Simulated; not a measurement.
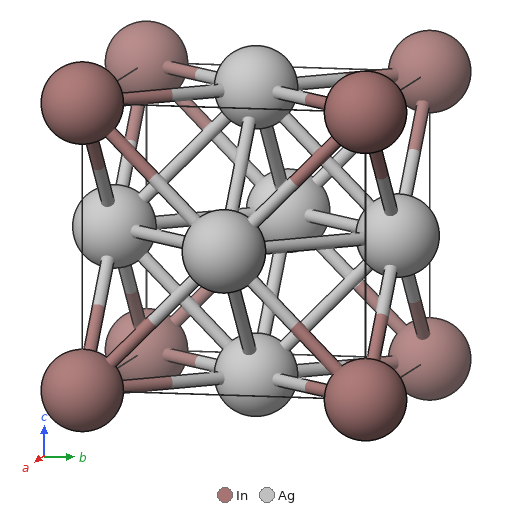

System: InAg₃, space group Pm-3m (No. 221). The picture shows the cell.

Structure:
```yaml
crystal:
  lattice:
    - [4.08688, 0.00000, 0.00000]
    - [0.00000, 4.08688, 0.00000]
    - [0.00000, 0.00000, 4.08688]
  atoms:
    - { symbol: In, position: [0.00000, 0.00000, 0.00000] }
    - { symbol: Ag, position: [0.00000, 0.50000, 0.50000] }
    - { symbol: Ag, position: [0.50000, 0.00000, 0.50000] }
    - { symbol: Ag, position: [0.50000, 0.50000, 0.00000] }
```

Calculation: mode Grüneisen parameters, minus d ln(frequency) over d ln(volume), from cells at 0.98 and 1.02 times the rest volume with shape and atoms relaxed, modes matched by rank; plane waves with PAW datasets, Γ-centred k mesh. Level: LDA, no spin polarisation.

- wave cutoff: 420 eV
- k mesh: 10×10×10
- occupations: Fermi–Dirac
- smearing width: 0.15 eV
- phonon method: linear response
- q mesh: 1×1×1

What does the calculation give for the mode Grüneisen parameters against frequency?

They run from 2.76 to 3.00; none is negative, so every mode shown stiffens under compression.

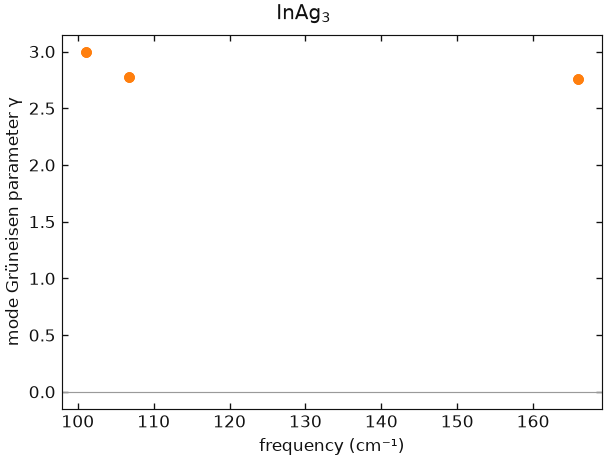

Note: metal sensitive to the k mesh.

Wall-clock times: LDA single point (2 runs, 4 atoms), 7.2 to 9.7 s each; LDA cell relaxation (4 atoms), 43 s; LDA phonon run (3 runs), 3.6 to 5.1 min each. They ran on one thread of Arm Neoverse V2 or Intel Xeon Platinum 8259CL (Skylake/Cascade Lake). The times give a sense of scale, and aren't a controlled comparison. The hosts were shared, and the program was a development build.
